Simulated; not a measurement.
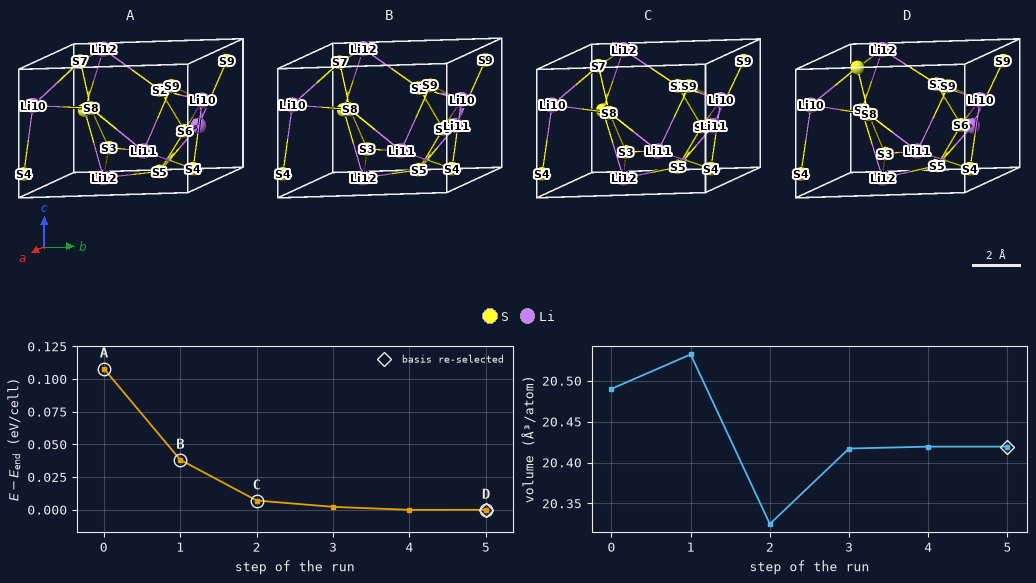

Frames of a relaxation of crystalline LiS₃ (set up in P3_221), marked on the history of the run. Style: ball-and-stick. Shown: the cell of the calculation, slightly off an axis.

Case: 3 Li put on empty site 1 of 1 host cells, relaxed.

Theory: DFT PBE+D3(BJ), scalar-relativistic, plane waves, PAW. (plane-wave cutoff 420 eV; k-point mesh 6 × 6 × 6; occupations gaussian; smearing width 0.1 eV; no spin polarisation; cell and atoms relaxed; force threshold 0.025 eV/Å; at most 70 steps)

Question: Describe the path.

Answer: The largest moves relative to the cell, 0.26 Å, are those of S2, S3, S5, S6, S7 and S8. S5 goes roughly along +c. By element the largest moves are S 0.26 Å, Li 0.13 Å. The volume changes by −0.3 %, with a = b 7.224 → 7.215 Å (−0.1 %), c 5.441 → 5.435 Å (−0.1 %). Some distances before and after: S2–Li12 2.938 → 2.690 Å, S1–Li10 2.490 → 2.607 Å, S1–Li12 2.974 → 3.021 Å, S2–S5 2.176 → 2.154 Å. Among the angles between lasting bonds that change: S7–S8–Li10 78.8° → 71.2°, S2–Li10–S8 129.9° → 135.3°, S1–Li10–S8 98.0° → 94.4°. The space group stays P3_221 (No. 154). After 4 accepted moves (5 points after the start) the energy has fallen by 0.108 eV per cell of the calculation. Largest force component: 0.3 eV/Å at the start, 0.024 eV/Å at the end. Pressure: −0.22 GPa at the start and 0.01 GPa at the end. At 1 point the geometry stayed and the basis and grid were re-selected for the new cell (energy shift of less than 0.05 meV per cell of the calculation at most each time). Energy changes below include the shifts from bases selected anew. From step 0 to 1: S atoms move most (0.07 Å), volume +0.2 %, energy −69.8 meV per cell of the calculation. From step 1 to 2: S atoms move most (0.11 Å), volume −1.0 %, energy −31.2 meV per cell of the calculation. From step 2 to 5: S atoms move most (0.07 Å), volume +0.5 %, energy −7.1 meV per cell of the calculation.

| step | E − E(0), meV/atom | largest force component, eV/Å | pressure, GPa | volume, Å³/atom | note |
| --- | --- | --- | --- | --- | --- |
| 0 | 0.00 | 0.2951 | -0.22 | 20.490 |  |
| 1 | -5.82 | 0.1584 | -0.21 | 20.532 |  |
| 2 | -8.42 | 0.1187 | 0.12 | 20.325 |  |
| 3 | -8.82 | 0.0507 | 0.04 | 20.417 |  |
| 4 | -9.01 | 0.0243 | 0.01 | 20.420 |  |
| 5 | -9.01 | 0.0243 | 0.01 | 20.420 | same geometry, new basis |

The PBE+D3(BJ) cell relaxation behind this (12 atoms in its input) needed 1.9 min on 2 threads of Arm Neoverse V1, with a peak memory of 0.63 GiB. Launch command: `dft run input.yaml --threads 2 --pin off --max-ram 5120MiB --backend cpu --events-out ev --progress --plain --runs-dir out`. The machine was shared with other jobs. The program was a development build.
